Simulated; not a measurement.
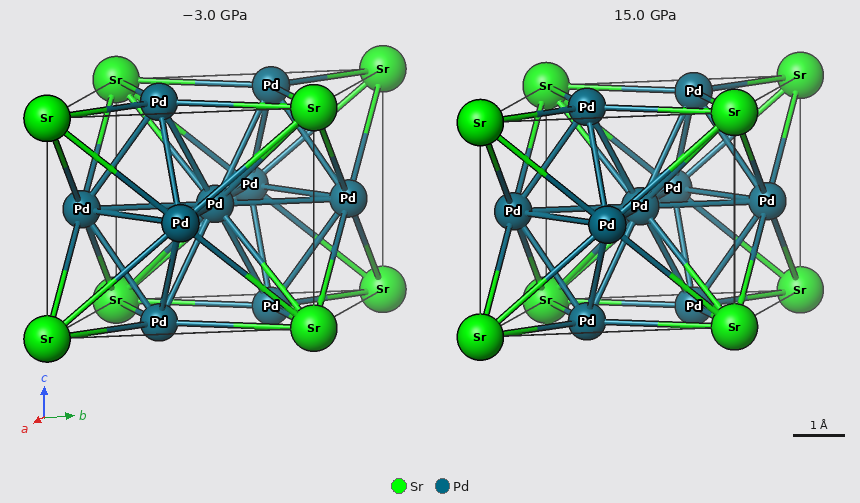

Solid SrPd5 (set up in P6/mmm), relaxed (cell and atoms) at several target pressures. The picture shows the first and the last member. The picture is a ball-and-stick view of the cell of the calculation, seen slightly off an axis.

Computed with an electronic-structure code: DFT r2SCAN, scalar-relativistic, plane waves, PAW. Settings: plane-wave cutoff 500 eV; k-point mesh 12 × 12 × 8; occupations gaussian; smearing width 0.1 eV; no spin polarisation; cell and atoms relaxed; force threshold 0.008 eV/Å.

| pressure (GPa) | volume (Å³/atom) | a (Å) | c (Å) |
| --- | --- | --- | --- |
| −3.0 | 19.076 | 5.476 | 4.408 |
| 0.0 | 18.555 | 5.414 | 4.385 |
| 3.0 | ? | ? | ? |
| 8.0 | 17.515 | 5.295 | 4.328 |
| 15.0 | 16.837 | 5.216 | 4.287 |

Question: One row is withheld. What does the calculation give there?

Answer: Murnaghan's form V = V₀(1 + B′P/B₀)^(−1/B′), with V₀ = 18.555 Å³ from the row at zero pressure, fits the other rows with B₀ = 117 GPa and B′ = 5.46 (largest miss 0.007 Å³). At 3.0 GPa it gives 18.555 × (1 + 5.46 × 3.0/117)^(−1/5.46) = 18.115 Å³ per atom. The calculation gives 18.128 Å³/atom (a = 5.367 Å, c = 4.359 Å). The estimate is 0.013 Å³/atom too low. From the first member to the last: Pd–Sr 3.161 → 3.012 Å, Pd–Sr 3.515 → 3.376 Å, Pd–Pd 2.738 → 2.608 Å.

The whole series:

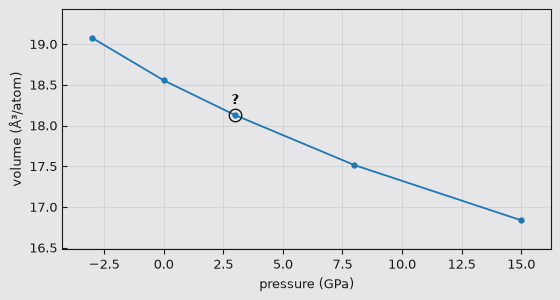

Whether another phase lies lower wasn't checked.

Run times: 5 of the runs behind this (inputs of 6 atoms) took 3.5 to 6.2 min of wall time each (median 5.8 min), on one thread of Arm Neoverse V1 or Intel Xeon Platinum 8488C (Sapphire Rapids). Of these: r2SCAN cell relaxation, 3.5 min. Launch command: `dft run input.yaml --threads 1 --pin off --max-ram 2560MiB --backend cpu --events-out ev --progress --plain --runs-dir out`. The hosts were shared, and the program was a development build.
